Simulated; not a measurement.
# Ta₃N: what the fields show

The calculation's input:

```
crystal:
  lattice:
    - [3.0631741456, 0.0, 0.0]
    - [-1.5315870728, 2.6527866263, 0.0]
    - [0.0, 0.0, 7.3546844727]
  atoms:
    - { symbol: Ta, position: [0.0, 0.0, 0.5] }
    - { symbol: Ta, position: [0.3333333333, 0.6666666667, 0.1735950547] }
    - { symbol: Ta, position: [0.6666666667, 0.3333333333, 0.8264049453] }
    - { symbol: "N", position: [0.0, 0.0, 0.0] }
basis:
  ecutwfc: 420
kpoints:
  mp_grid: { grid: [24, 24, 8] }
hamiltonian:
  xc: pbe
scf:
  occupations: { method: gaussian, width: 0.15 }
output:
  forces: true
  stress: true
  eigenvalues: true
  write_density: true
  write_potential: true
  elf: true
  volumetric_format: npy
```

Run with:

```sh
dft run input.yaml --threads 1 --pin off --max-ram 2560MiB --backend cpu --events-out ev --progress --plain --runs-dir out
```

Below, planes, directions and counts refer to the conventional cell (a = 3.06 Å, b = 3.06 Å, c = 7.35 Å, α = 90.00°, β = 90.00°, γ = 120.00°).

Space group P-3m1; a cell that goes back to a database of computed crystals (as listed there, or changed since), not necessarily the ambient phase.

Level of theory: DFT PBE, scalar-relativistic, plane waves, PAW.

In a PAW calculation such maps are meaningful between the atoms, not at the nuclei.

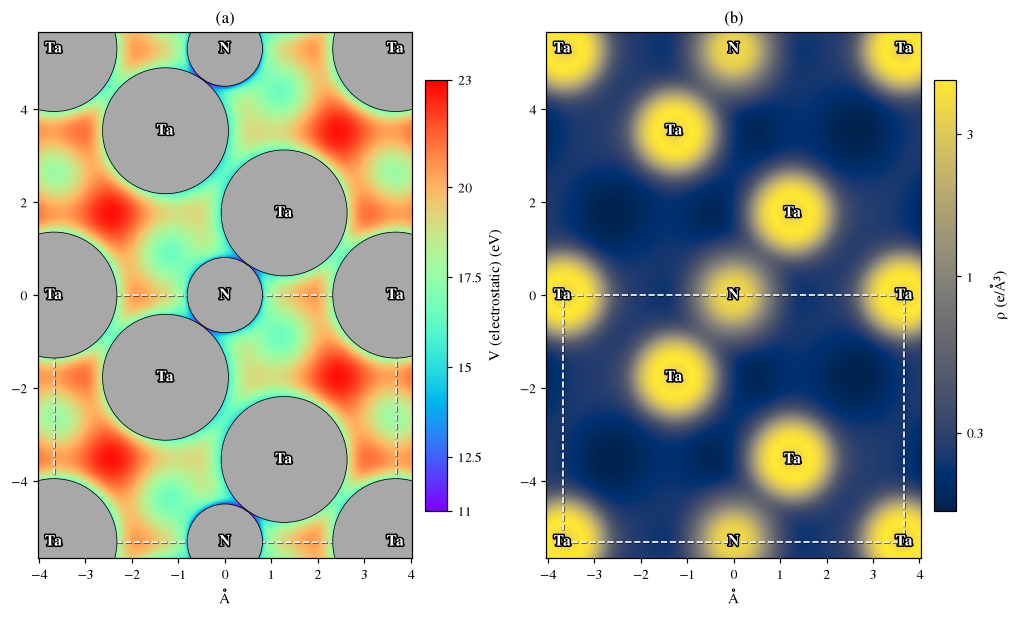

Figure 1. (a) electrostatic potential energy of an electron; (b) valence pseudo-density on the (110) plane of the conventional cell. Grey discs cover the atomic cores in the potential map.

**Describe what can be read from this map.**

The section cuts through Ta and N sites.
Ta–N (2.18 Å): the density is about 0.58 e/Å³ at the midpoint.
Ta–Ta (2.98 Å): ρ at the midpoint is about 0.28 e/Å³.
Ta–Ta (3.11 Å): ρ at the midpoint is about 0.23 e/Å³.
Between the atoms the lowest density in this plane is 0.16 e/Å³.
Outside the cores the potential energy rises away from the atoms and is highest about 2.1 Å from the nearest atoms; its zero is arbitrary.

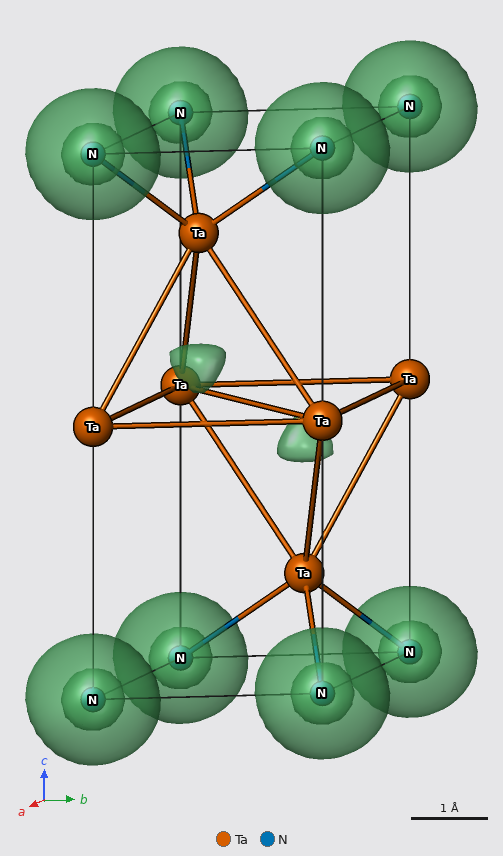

Figure 2. Isosurface of the electron localisation function at 0.65 (green), seen slightly off an axis. Core shells and regions of very low density are left out. Sticks mark near contacts.

**Describe the localisation domains.**

At this value the surface marks out one region wrapped around N (its valence shell) and two pockets between the atoms, centred on no nucleus (multi-centre or interstitial), counted in one cell of 4 atoms. Any copies at cell faces, edges or corners count once. Profiles from the grid: Ta–N (2.18 Å): the ELF peaks at about 0.80 in the valence shell of N, 0.7 Å from its nucleus, and drops to about 0.15 between the two atoms; no localised pair shows between them. Ta–Ta (2.98 Å): the ELF is about 0.35 at the midpoint.

**Does the calculation give a band gap?**

It has no gap at the Fermi level in this calculation; for some compounds with open d or f shells that is a failure of the functional, or of the magnetic order tried, and not a property.

Timing: the PBE single point behind this (4 atoms in its input) took 11 s of wall time on one thread of AMD EPYC 9R45 (Zen 5), with a peak memory of 0.77 GiB. The host was shared with other jobs. The program was a development build.
